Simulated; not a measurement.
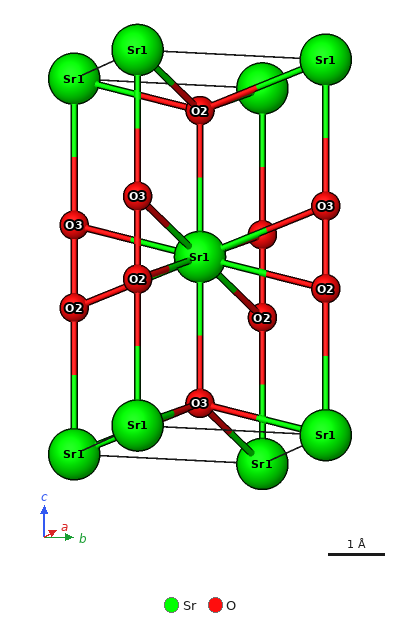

**Figure 1.** The structure as given in the input (ball-and-stick view of the cell 2 times as large as that of the calculation, set on its symmetry axes, seen at an oblique angle; atoms are numbered from 1 in the order of the input).

**From SrO2 to NiN2**

System: SrO2 (3 atoms in the cell).
Method of run A: DFT PBE, scalar-relativistic, plane waves, PAW, no spin polarisation.
System of run B: NiN2 (I4/mmm, 3 atoms in the cell).

On run A: The structure was made by swapping elements on the sites of another compound; it need not be a known phase. On run B: The structure was made by swapping elements on the sites of another compound; it need not be a known phase. It belongs to a series of runs on one base structure; here: band edges sought over the zone. Text and figures count atoms from 1; the logs count them from 0 in places.

### Input file, run A
```yaml
crystal:
  lattice:
    - [-1.7815771582, 1.7815771582, 3.4091856794]
    - [1.7815771582, -1.7815771582, 3.4091856794]
    - [1.7815771582, 1.7815771582, -3.4091856794]
  atoms:
    - { symbol: Sr, position: [0.0, 0.0, 0.0] }
    - { symbol: O, position: [0.3898155135, 0.3898155135, 0.0] }
    - { symbol: O, position: [0.6101844865, 0.6101844865, 0.0] }
basis:
  ecutwfc: 420
kpoints:
  mp_grid: { grid: [10, 10, 10] }
  band_path: { path: [VBM, CBM], npoints: 2 }
hamiltonian:
  xc: pbe
scf:
  occupations: { method: gaussian, width: 0.02 }
output:
  forces: true
  stress: true
  eigenvalues: true
checkpoint:
  read: start.run
  write: ck
  compress: false
  write_wavefunctions: false
  write_every: 100000
```

Hardware: 1 thread of an x86-64 CPU, shared host.

### Output, shortened to warnings, some set-up lines, iterations and results (run A)
```
Basis set: ecut = 420 eV, 827 PW (Γ), exchange–correlation on 60×60×60 points (8 copies of the dense FFT grid, shifted against one another)
Symmetry: 16 space group operations
k-points: 102 of 1000
Initial density: read from a saved state, or passed on in memory by an earlier SCF of this step, an earlier step, the calling program or the single point that the run made first
[...]
SCF iter   1: F=—  HF=-4679.779787 eV  |F-HF|=—  |Δ(HF+E_count)|=         —  Δρ=1.46e-6  dr2=7.63e-10  ethr=1.55e-6  ⟨swp⟩=3.3  Hψ=14756  notcnv=0
SCF iter   2: F=—  HF=-4679.779788 eV  |F-HF|=—  |Δ(HF+E_count)|=   1.04e-6  Δρ=7.61e-7  dr2=2.75e-10  ethr=3.47e-12  ⟨swp⟩=7.9  Hψ=8648  notcnv=0
SCF iter   3: F=-4679.779788 eV  HF=-4679.779788 eV  |F-HF|=2.91e-11  |Δ(HF+E_count)|=  5.28e-11  Δρ=4.82e-7  dr2=9.30e-11  ethr=1.25e-12  ⟨swp⟩=1.3  Hψ=4175  notcnv=0
SCF 1 converged in 3 iterations: F = -4679.779788 eV  dr2 = 9.30e-11
NSCF: frozen V_eff on 30 k-points
NSCF: frozen V_eff on 30 k-points
NSCF: frozen V_eff on 30 k-points
NSCF: frozen V_eff on 30 k-points
NSCF: frozen V_eff on 30 k-points
NSCF: frozen V_eff on 6 k-points
NSCF: frozen V_eff on 8 k-points
NSCF: frozen V_eff on 19 k-points
NSCF: frozen V_eff on 11 k-points
NSCF: frozen V_eff on 3 k-points
NSCF: frozen V_eff on 11 k-points
NSCF: frozen V_eff on 9 k-points
NSCF: frozen V_eff on 4 k-points
NSCF: frozen V_eff on 16 k-points
NSCF: frozen V_eff on 8 k-points
NSCF: frozen V_eff on 3 k-points
SCF converged after 3 iterations
Free energy (F): -4679.779788 eV
Harris-Foulkes:  -4679.779788 eV  (|F-HF|=2.91e-11)
Internal energy: -4679.779788 eV  (E = F + TS)
E sigma→0 (E₀):  -4679.779788 eV
Fermi energy:    9.453681 eV
--- Per-component energies (eV) ---
  E_band       = -86.080464
  E_kinetic    = 594.729534
  E_local      = -1263.594565  (includes V_loc(G=0)·N_el)
  E_nonlocal   = 298.221252
  E_hartree    = 373.312997
  E_xc         = -321.826878
  E_vxc        = -351.524507  (∫ρ·V_xc dr)
  E_paw        = -3009.511502  (= ΣΔE_a)
  E_vpaw       = -110.543125  (= ΣTr[D̂ρ^β])
  E_aug_tail   = 0.004816  (compensation charges beyond the density's cutoff)
  E_ewald      = -1351.115442
  E_smearing   = -0.000000  (= −TS)
  E_closure    = 0.000000  (closes the sum)
  Σ components = -4679.779788   (vs F -4679.779788, Δ=0.00e0)
--- Forces (eV/Å), atoms counted from 1 ---
  atom   1  Sr     0.00000000     0.00000000    -0.00000000
  atom   2  O     -0.00000000    -0.00000000     0.00002780
  atom   3  O      0.00000000    -0.00000000    -0.00002780
  max |Σ_I F_I| component: 6.07e-18 eV/Å
--- Stress (GPa, compression-positive) ---
        0.008768       0.000000       0.000000
        0.000000       0.008768       0.000000
        0.000000      -0.000000      -0.010734
  P = ⅓ Tr σ = 0.0023 GPa (0.023 kbar)
```

For run B the input was changed thus:
```diff
-    - [-1.7815771582, 1.7815771582, 3.4091856794]
-    - [1.7815771582, -1.7815771582, 3.4091856794]
-    - [1.7815771582, 1.7815771582, -3.4091856794]
+    - [-2.999744103, 2.999744103, 2.2965802486]
+    - [2.999744103, -2.999744103, 2.2965802486]
+    - [2.999744103, 2.999744103, -2.2965802486]
-    - { symbol: Sr, position: [0.0, 0.0, 0.0] }
-    - { symbol: O, position: [0.3898155135, 0.3898155135, 0.0] }
-    - { symbol: O, position: [0.6101844865, 0.6101844865, 0.0] }
+    - { symbol: Ni, position: [0.0, 0.0, 0.0] }
+    - { symbol: "N", position: [0.3755670726, 0.3755670726, 0.0] }
+    - { symbol: "N", position: [0.6244329274, 0.6244329274, 0.0] }
-  mp_grid: { grid: [10, 10, 10] }
+  mp_grid: { grid: [8, 8, 8] }
```

Predict how the results change.

The total energies belong to different systems, so their difference says nothing on which is more stable or more accurate. The gap on the mesh goes from 2.99 to 0.82 eV. The volume per atom goes from 14.43 to 27.55 Å³. The irreducible k-points go from 102 to 59. The plane waves at Γ go from 827 to 1615.

### Output, shortened to warnings, some set-up lines, iterations and results (run B)
```
Basis set: ecut = 420 eV, 1615 PW (Γ), exchange–correlation on 72×72×72 points (8 copies of the dense FFT grid, shifted against one another)
Symmetry: 16 space group operations
k-points: 59 of 512
Initial density: read from a saved state, or passed on in memory by an earlier SCF of this step, an earlier step, the calling program or the single point that the run made first
[...]
SCF iter   1: F=—  HF=-6606.639468 eV  |F-HF|=—  |Δ(HF+E_count)|=         —  Δρ=8.69e-7  dr2=4.30e-10  ethr=3.64e-7  ⟨swp⟩=3.0  Hψ=8105  notcnv=0
SCF iter   2: F=—  HF=-6606.639467 eV  |F-HF|=—  |Δ(HF+E_count)|=   1.01e-6  Δρ=2.20e-6  dr2=3.89e-9  ethr=1.54e-12  ⟨swp⟩=6.9  Hψ=5364  notcnv=0
SCF iter   3: F=-6606.639467 eV  HF=-6606.639467 eV  |F-HF|=8.52e-10  |Δ(HF+E_count)|=  2.96e-10  Δρ=1.40e-6  dr2=8.54e-10  ethr=1.54e-12  ⟨swp⟩=2.0  Hψ=3036  notcnv=0
SCF 1 converged in 3 iterations: F = -6606.639467 eV  dr2 = 8.54e-10
NSCF: frozen V_eff on 30 k-points
NSCF: frozen V_eff on 30 k-points
NSCF: frozen V_eff on 30 k-points
NSCF: frozen V_eff on 30 k-points
NSCF: frozen V_eff on 10 k-points
NSCF: frozen V_eff on 9 k-points
NSCF: frozen V_eff on 9 k-points
NSCF: frozen V_eff on 6 k-points
NSCF: frozen V_eff on 6 k-points
NSCF: frozen V_eff on 6 k-points
NSCF: frozen V_eff on 3 k-points
SCF converged after 3 iterations
Free energy (F): -6606.639467 eV
Harris-Foulkes:  -6606.639467 eV  (|F-HF|=8.52e-10)
Internal energy: -6606.639467 eV  (E = F + TS)
E sigma→0 (E₀):  -6606.639467 eV
Fermi energy:    1.038041 eV
--- Per-component energies (eV) ---
  E_band       = -680.294248
  E_kinetic    = 539.290418
  E_local      = -7143.883822  (includes V_loc(G=0)·N_el)
  E_nonlocal   = 736.965556
  E_hartree    = 3007.930443
  E_xc         = -198.689322
  E_vxc        = -253.305262  (∫ρ·V_xc dr)
  E_paw        = -1890.839399  (= ΣΔE_a)
  E_vpaw       = -575.224529  (= ΣTr[D̂ρ^β])
  E_aug_tail   = 0.000769  (compensation charges beyond the density's cutoff)
  E_ewald      = -1657.414109
  E_smearing   = -0.000000  (= −TS)
  E_closure    = 0.000000  (closes the sum)
  Σ components = -6606.639467   (vs F -6606.639467, Δ=0.00e0)
--- Forces (eV/Å), atoms counted from 1 ---
  atom   1  Ni     0.00000000     0.00000000     0.00000000
  atom   2  N      0.00000000    -0.00000000    -0.00755894
  atom   3  N      0.00000000     0.00000000     0.00755894
  max |Σ_I F_I| component: 3.47e-18 eV/Å
--- Stress (GPa, compression-positive) ---
        0.061022       0.000000       0.000000
        0.000000       0.061022       0.000000
        0.000000       0.000000      -0.092442
  P = ⅓ Tr σ = 0.0099 GPa (0.099 kbar)
```

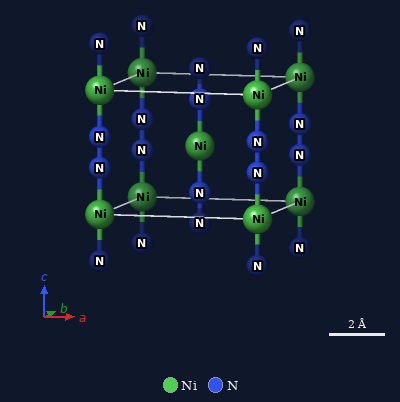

**Figure 2.** The input structure of run B (ball-and-stick view of the cell 2 times as large as that of the calculation, set on its symmetry axes, seen slightly off an axis; neighbours outside the cell are drawn fainter).

### The two runs side by side

```tsv
quantity	run A	run B
outcome	converged	converged
free energy per atom (eV)	−1559.9266	−2202.2132
gap on the mesh (eV)	2.99	0.82
pressure (GPa)	0.00	0.01
volume per atom (Å³)	14.43	27.55
largest force (eV/Å)	0.000	0.008
irreducible k-points	102	59
plane waves at Γ	827	1615
wall time (shared host)	8.8 s	11 s
```
